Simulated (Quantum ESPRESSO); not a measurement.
Electronic-structure run, with input and output: HfC (part 2 of 2)

The same run, continued: HfC (2 atoms in the cell); Kohn-Sham DFT of a periodic cell, PBEsol, SG15 PBE 1.2, no spin polarisation (Quantum ESPRESSO 7.5); cutoff 1197.3 eV, 10×10×10 k-mesh, fermi-dirac of 0.05 eV. The structure derives from an entry of the Crystallography Open Database.

Geometry of the input (Å; fractional positions):
```
0.0000  2.3250  2.3250
2.3250  0.0000  2.3250
2.3250  2.3250  0.0000
Hf 0.5000  0.5000  0.5000
C  0.0000  0.0000  0.0000
```

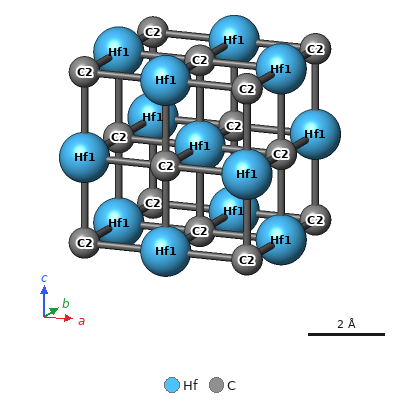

**Figure 1.** The structure as given in the input (ball-and-stick view of the cell 4 times as large as that of the calculation, set on its symmetry axes, seen slightly off an axis; atoms are numbered from 1 in the order of the input). An atom can appear more than once, as a periodic image.

### Log, continued
```
          k =-0.3536-0.3536 0.3536 (  2362 PWs)   bands (ev):

   -37.3184  -6.4674  -5.8520  -5.8520  12.8251  12.9075  12.9435  12.9435
    13.0041  13.0253  13.0253  15.3542  17.5154  20.7154  20.7154  29.0083
    29.0083  29.4637  30.2391  35.1520  35.1520  36.8922

          k = 0.1414-0.0000 0.0000 (  2369 PWs)   bands (ev):

   -37.3538  -5.8474  -5.8049  -5.8049  11.7090  12.8658  12.9553  12.9553
    12.9633  12.9959  12.9970  12.9970  22.8450  23.9026  23.9026  24.5988
    26.4341  26.4341  27.2622  28.7894  31.4236  35.5437

          k = 0.2121 0.0707-0.0707 (  2368 PWs)   bands (ev):

   -37.3458  -5.9793  -5.8299  -5.8170  12.1995  12.8742  12.9657  12.9666
    12.9821  12.9889  12.9975  13.0011  21.5338  22.8168  23.1643  24.9002
    26.8772  27.1268  28.6343  30.0635  32.7097  36.8688

          k = 0.2828 0.1414-0.1414 (  2371 PWs)   bands (ev):

   -37.3340  -6.1731  -5.8543  -5.8383  12.7281  12.8872  12.9641  12.9667
    12.9842  12.9961  12.9995  13.3382  20.1768  21.6885  22.1801  25.6248
    27.7404  27.8435  30.5971  31.7245  33.8342  37.8929

          k = 0.3536 0.2121-0.2121 (  2379 PWs)   bands (ev):

   -37.3231  -6.3464  -5.8688  -5.8672  12.8208  12.9009  12.9501  12.9519
    12.9962  13.0094  13.0154  14.2730  18.8556  21.0066  21.3845  26.6223
    28.7475  28.8330  32.1873  32.5281  34.5436  37.4512

          k =-0.2828-0.4243 0.4243 (  2370 PWs)   bands (ev):

   -37.3171  -6.4378  -5.8923  -5.8681  12.8310  12.9089  12.9423  12.9441
    12.9979  13.0229  13.0239  15.0981  17.8897  20.7744  20.9218  27.8786
    29.1128  29.4255  31.2848  34.2648  35.0404  36.9225

          k =-0.2121-0.3536 0.3536 (  2368 PWs)   bands (ev):

   -37.3184  -6.4177  -5.9035  -5.8524  12.8296  12.9070  12.9420  12.9479
    12.9978  13.0172  13.0246  14.9226  18.0877  20.8427  20.9391  28.1934
    28.4043  29.2145  31.6802  33.5696  35.1424  37.4486

          k =-0.1414-0.2828 0.2828 (  2373 PWs)   bands (ev):

   -37.3265  -6.2935  -5.8956  -5.8275  12.8094  12.8963  12.9514  12.9602
    12.9962  12.9988  13.0137  13.9779  19.2619  21.1585  21.4413  27.2205
    27.2923  28.8277  31.4528  32.9241  34.0675  37.7551

          k =-0.0707-0.2121 0.2121 (  2363 PWs)   bands (ev):

   -37.3382  -6.1094  -5.8693  -5.8030  12.6179  12.8822  12.9667  12.9758
    12.9776  12.9884  13.0017  13.1540  20.7545  21.8483  22.1959  26.1468
    26.8051  27.6886  29.5948  32.1439  32.9319  37.7680

          k = 0.0000-0.1414 0.1414 (  2359 PWs)   bands (ev):

   -37.3492  -5.9388  -5.8289  -5.7882  12.0099  12.8706  12.9607  12.9679
    12.9762  12.9851  12.9926  12.9997  22.2983  22.8337  23.0746  25.4673
    26.4584  26.5624  28.2281  30.0674  31.8799  36.3319

          k = 0.2828-0.0000 0.0000 (  2365 PWs)   bands (ev):

   -37.3403  -6.0096  -5.8641  -5.8641  12.4342  12.8802  12.9666  12.9666
    12.9810  12.9871  12.9871  13.0552  20.7555  23.4018  23.4018  23.6407
    27.6931  28.1934  28.1934  30.0180  34.0743  37.7916

          k = 0.3536 0.0707-0.0707 (  2364 PWs)   bands (ev):

   -37.3307  -6.1412  -5.8959  -5.8946  12.7449  12.8909  12.9650  12.9662
    12.9738  12.9914  12.9921  13.3145  20.0331  22.2780  22.9293  24.2307
    28.2156  28.8808  29.4780  31.0264  35.1690  38.5233

          k = 0.4243 0.1414-0.1414 (  2374 PWs)   bands (ev):

   -37.3205  -6.2815  -5.9375  -5.9133  12.8350  12.9032  12.9515  12.9530
    12.9791  13.0034  13.0110  13.9258  19.4164  21.3428  22.1594  25.0841
    29.1555  29.5196  30.9510  32.1429  35.3309  36.5733

          k =-0.2121-0.4950 0.4950 (  2356 PWs)   bands (ev):

   -37.3137  -6.3670  -5.9882  -5.9099  12.8495  12.9124  12.9406  12.9451
    12.9821  13.0174  13.0202  14.5495  18.8160  20.9296  21.5069  26.2283
    29.4066  29.6357  32.4413  32.6954  35.0338  36.0184

          k =-0.1414-0.4243 0.4243 (  2364 PWs)   bands (ev):

   -37.3129  -6.3710  -6.0242  -5.8869  12.8493  12.9129  12.9359  12.9481
    12.9831  13.0149  13.0258  14.8158  18.4952  20.9394  21.1281  27.6817
    28.6581  28.8891  32.3052  33.9172  34.5006  37.0657

          k =-0.0707-0.3536 0.3536 (  2372 PWs)   bands (ev):

   -37.3184  -6.3027  -6.0213  -5.8529  12.8394  12.9048  12.9411  12.9592
    12.9829  13.0004  13.0239  14.4475  18.8519  21.0707  21.1853  27.5607
    28.1680  29.1181  30.8493  33.3296  35.1300  37.6932

          k = 0.0000-0.2828 0.2828 (  2371 PWs)   bands (ev):

   -37.3281  -6.2030  -5.9626  -5.8208  12.7999  12.8931  12.9532  12.9729
    12.9835  12.9853  13.0128  13.7199  19.7330  21.3284  21.6191  26.6361
    27.7681  28.8656  29.6627  33.2533  34.0109  38.1440

          k = 0.4243 0.0000-0.0000 (  2377 PWs)   bands (ev):

   -37.3236  -6.1946  -5.9368  -5.9368  12.8166  12.8992  12.9621  12.9621
    12.9631  12.9922  12.9922  13.4105  19.9100  22.7162  23.3486  23.3486
    28.2843  29.7179  29.7179  31.0737  36.0380  37.5390

          k = 0.4950 0.0707-0.0707 (  2371 PWs)   bands (ev):

   -37.3155  -6.2798  -5.9825  -5.9616  12.8716  12.9089  12.9510  12.9530
    12.9620  13.0012  13.0056  13.6299  19.9742  21.8817  23.0405  23.9427
    29.0982  30.0884  30.2266  31.9723  35.2585  36.3015

          k =-0.1414-0.5657 0.5657 (  2362 PWs)   bands (ev):

   -37.3095  -6.3211  -6.0593  -5.9610  12.8850  12.9170  12.9414  12.9453
    12.9637  13.0122  13.0158  13.9720  19.9845  21.1744  22.3601  24.8085
    29.8093  29.9987  31.0725  32.9321  34.0550  36.0995

          k =-0.0707-0.4950 0.4950 (  2352 PWs)   bands (ev):

   -37.3079  -6.2935  -6.1478  -5.9354  12.8793  12.9183  12.9340  12.9479
    12.9663  13.0122  13.0219  14.3602  19.5282  20.9500  21.7144  26.0294
    29.1760  29.5499  32.0524  32.9435  35.0661  36.5510

          k =-0.0000-0.4243 0.4243 (  2353 PWs)   bands (ev):

   -37.3113  -6.2710  -6.1495  -5.8941  12.8629  12.9129  12.9344  12.9553
    12.9711  13.0050  13.0267  14.6025  18.9653  20.9900  21.2649  27.6504
    28.2787  29.0756  30.9689  34.6172  35.0564  37.3060

          k = 0.5657-0.0000 0.0000 (  2369 PWs)   bands (ev):

   -37.3101  -6.3332  -5.9953  -5.9953  12.9156  12.9305  12.9488  12.9502
    12.9502  13.0037  13.0037  13.4536  20.4863  22.0921  23.5437  23.5437
    28.8252  30.3841  30.3841  32.1313  33.8357  36.4458

          k =-0.0707-0.6364 0.6364 (  2368 PWs)   bands (ev):

   -37.3062  -6.3565  -6.0398  -6.0020  12.9204  12.9435  12.9445  12.9488
    12.9500  13.0091  13.0123  13.5188  20.8553  21.6038  23.2439  23.9089
    29.6078  30.3037  30.3319  32.6369  33.0388  36.2238

          k = 0.0000-0.5657 0.5657 (  2348 PWs)   bands (ev):

   -37.3054  -6.3165  -6.1241  -5.9793  12.9169  12.9213  12.9375  12.9460
    12.9544  13.0115  13.0156  13.8620  20.6918  20.9926  22.4891  24.6833
    29.8078  30.0784  31.1759  32.1726  34.1264  36.3912

          k =-0.7071 0.0000 0.0000 (  2346 PWs)   bands (ev):

   -37.3049  -6.3838  -6.0176  -6.0176  12.9221  12.9435  12.9454  12.9454
    13.0082  13.0082  13.0124  13.3162  21.0958  21.8744  23.6712  23.6712
    29.0510  30.4417  30.4417  32.0257  33.0743  36.0593

          k = 0.2828 0.1414 0.0000 (  2355 PWs)   bands (ev):

   -37.3369  -6.0882  -5.8914  -5.8278  12.6248  12.8836  12.9679  12.9715
    12.9787  12.9838  12.9979  13.1571  20.5362  22.3447  22.3649  25.1162
    27.8768  27.9410  28.9471  31.3214  33.9714  38.1187

          k = 0.3536 0.2121-0.0707 (  2371 PWs)   bands (ev):

   -37.3260  -6.2335  -5.9431  -5.8500  12.8104  12.8961  12.9525  12.9650
    12.9832  12.9928  13.0114  13.7775  19.5656  21.4336  21.7929  25.8187
    28.3690  29.0538  30.2525  32.5433  34.7185  37.6711

          k =-0.2828-0.4243 0.5657 (  2371 PWs)   bands (ev):

   -37.3171  -6.3537  -5.9693  -5.8773  12.8396  12.9077  12.9414  12.9513
    12.9865  13.0096  13.0228  14.5421  18.6991  20.9700  21.3103  26.7640
    28.9665  29.3320  31.8643  32.7729  35.2283  36.9379

          k =-0.2121-0.3536 0.4950 (  2370 PWs)   bands (ev):

   -37.3137  -6.3996  -5.9760  -5.8902  12.8440  12.9126  12.9376  12.9455
    12.9873  13.0200  13.0240  14.9127  18.3006  20.8852  21.0827  27.8012
    28.2626  29.5529  32.3179  33.8678  34.4532  37.0055

          k = 0.4243 0.1414-0.0000 (  2365 PWs)   bands (ev):

   -37.3218  -6.2284  -5.9682  -5.9093  12.8321  12.9009  12.9526  12.9629
    12.9699  12.9932  13.0071  13.6644  19.7223  21.8760  22.3625  24.6651
    28.9834  29.5517  29.8890  31.9239  35.7488  36.8598

          k =-0.2121-0.4950 0.6364 (  2362 PWs)   bands (ev):

   -37.3137  -6.3003  -6.0294  -5.9342  12.8628  12.9110  12.9422  12.9527
    12.9693  13.0043  13.0190  14.1012  19.5417  21.2435  21.8591  25.4732
    29.4515  29.8328  30.6914  32.9264  35.3838  35.9677

          k =-0.1414-0.4243 0.5657 (  2367 PWs)   bands (ev):

   -37.3095  -6.3254  -6.0818  -5.9395  12.8695  12.9170  12.9358  12.9467
    12.9707  13.0152  13.0202  14.4582  19.2701  20.9674  21.5049  26.5038
    28.5372  29.9305  32.2636  32.7667  35.1369  36.5531

          k =-0.0707-0.3536 0.4950 (  2363 PWs)   bands (ev):

   -37.3108  -6.3050  -6.1029  -5.9155  12.8643  12.9144  12.9352  12.9514
    12.9716  13.0086  13.0246  14.5589  19.0576  20.9978  21.2977  27.4893
    27.8991  29.6084  31.4139  33.7121  35.3775  37.0308

          k = 0.0000-0.2828 0.4243 (  2372 PWs)   bands (ev):

   -37.3171  -6.2733  -6.0498  -5.8785  12.8473  12.9059  12.9416  12.9612
    12.9744  12.9980  13.0224  14.2858  19.1584  21.2483  21.2955  26.5861
    29.1725  29.1798  30.2620  33.3224  35.4107  37.0630

          k =-0.1414-0.5657 0.7071 (  2374 PWs)   bands (ev):

   -37.3096  -6.3196  -6.0299  -5.9887  12.9030  12.9160  12.9436  12.9510
    12.9546  13.0044  13.0147  13.7203  20.3354  21.5764  22.5003  24.5563
    29.6558  30.0277  30.3413  32.8710  33.8614  36.3451

          k =-0.0707-0.4950 0.6364 (  2364 PWs)   bands (ev):

   -37.3062  -6.3052  -6.1080  -5.9937  12.9074  12.9208  12.9386  12.9464
    12.9547  13.0109  13.0146  13.9675  20.4863  21.0888  21.9295  25.3526
    29.2481  30.2925  30.8384  32.5171  34.6589  36.5595

          k = 0.0000-0.4243 0.5657 (  2351 PWs)   bands (ev):

   -37.3066  -6.2292  -6.2106  -5.9624  12.8906  12.9194  12.9345  12.9491
    12.9596  13.0096  13.0197  14.3026  19.8392  20.9495  21.5802  26.4023
    28.4006  30.0883  31.4810  32.5373  36.1382  37.0842

          k =-0.7071 0.1414 0.0000 (  2370 PWs)   bands (ev):

   -37.3049  -6.3496  -6.0534  -6.0220  12.9221  12.9436  12.9445  12.9464
    12.9487  13.0085  13.0121  13.6110  21.0377  21.4651  22.4721  24.5830
    29.9053  29.9093  30.4466  32.3862  33.5765  36.2785

          k =-0.1414-0.4243 0.7071 (  2364 PWs)   bands (ev):

   -37.3082  -6.2785  -6.1197  -5.9728  12.8861  12.9173  12.9374  12.9513
    12.9589  13.0067  13.0200  14.2358  19.8574  21.0984  21.4489  26.4085
    28.4717  30.2263  30.7228  33.0566  35.6608  36.7919

          k =-0.0707-0.3536 0.6364 (  2354 PWs)   bands (ev):

   -37.3061  -6.2469  -6.1705  -5.9947  12.8957  12.9205  12.9363  12.9477
    12.9564  13.0117  13.0148  14.2857  20.0357  20.9789  21.3496  27.3415
    27.3887  30.3052  31.3327  32.1953  36.8791  36.9615

          k =-0.7071 0.2828 0.0000 (  2362 PWs)   bands (ev):

   -37.3049  -6.2594  -6.1463  -6.0291  12.9142  12.9220  12.9408  12.9466
    12.9475  13.0096  13.0111  14.0935  20.9606  20.9729  21.0609  26.3799
    28.3661  30.4546  30.6456  32.1113  36.1341  37.2019

     the Fermi energy is    23.7783 ev

!    total energy              =    -458.52706952 Ry
     estimated scf accuracy    <          9.9E-11 Ry
     smearing contrib. (-TS)   =      -0.00020705 Ry
     internal energy E=F+TS    =    -458.52686248 Ry

     The total energy is F=E-TS. E is the sum of the following terms:
     one-electron contribution =    -131.13141089 Ry
     hartree contribution      =     100.97550430 Ry
     xc contribution           =     -41.51521668 Ry
     ewald contribution        =    -386.85573921 Ry

     convergence has been achieved in  10 iterations

     Forces acting on atoms (cartesian axes, Ry/au):

     atom    1 type  1   force =     0.00000000    0.00000000   -0.00000000
     atom    2 type  2   force =    -0.00000000    0.00000000    0.00000000

     Total force =     0.000000     Total SCF correction =     0.000000

     Computing stress (Cartesian axis) and pressure

          total   stress  (Ry/bohr**3)                   (kbar)     P=      -62.50
  -0.00042484  -0.00000000  -0.00000000          -62.50       -0.00       -0.00
  -0.00000000  -0.00042484  -0.00000000           -0.00      -62.50       -0.00
  -0.00000000  -0.00000000  -0.00042484           -0.00       -0.00      -62.50

=------------------------------------------------------------------------------=
   JOB DONE.
=------------------------------------------------------------------------------=
```

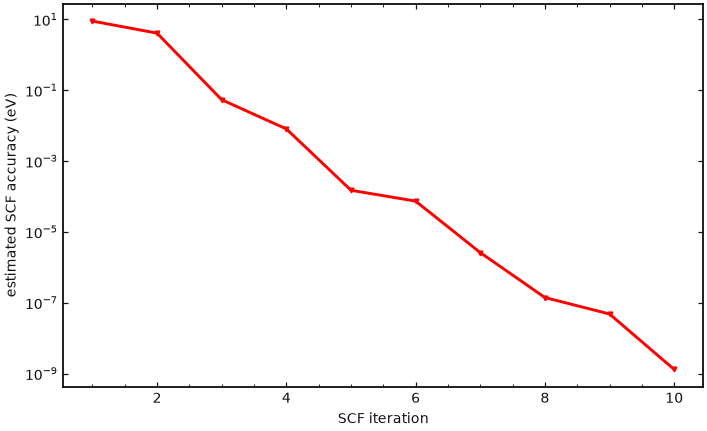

**Figure 2.** Convergence of the self-consistent field: estimated SCF accuracy against the iteration. The field takes 10 iterations in all.

### Results in brief

- outcome: converged
- space group (tolerance 0.01 Å): Fm-3m (225)
- electrons treated: 30
- free energy: −6238.5786 eV
- Fermi energy: 23.778 eV
- gap on the k-point mesh: none (metallic)
- pressure: −6.25 GPa
- largest force (length of the vector): under 0.001 eV/Å
- wall time: 92 s
- peak memory: 0.09 GiB

### Remarks

Further notes kept with the run: potentials made for another functional. Points of doubt noted for this run: potentials made for another functional. Spin–orbit coupling is left out, which matters for Hf. The cell is under a tension of 6.2 GPa at this level, so it is not at its volume of zero pressure.

Hardware: one thread of Arm Neoverse V2. The host was shared with other jobs.
